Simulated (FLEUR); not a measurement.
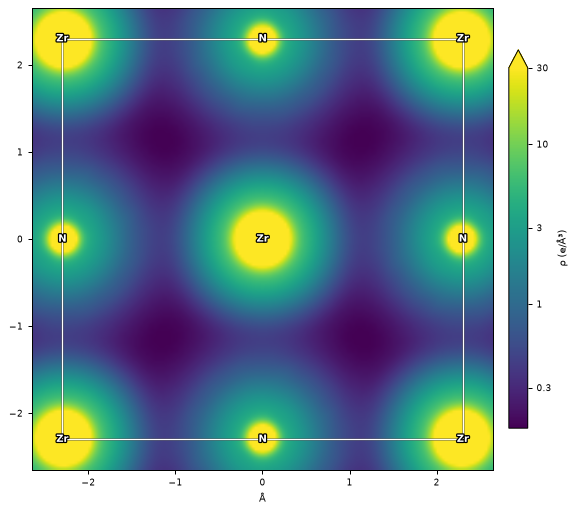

ZrN. Total electron density on the (010) plane of the conventional cell.

Space group Fm-3m.

Theory: FLEUR MaX-R8.1 (patched build s14), Kohn-Sham DFT of a periodic cell, MJW, all-electron.

> Interpret the plot.

The section cuts through Zr and N sites.
Zr–N (2.30 Å): ρ is about 0.44 e/Å³ halfway.
Between the atoms the lowest density in this plane is 0.17 e/Å³.

Time and hardware: the MJW band structure behind this (2 atoms in its input) took 11 s (wall time) on one thread of Intel Xeon 6975P-C (Granite Rapids). The host was shared with other jobs.
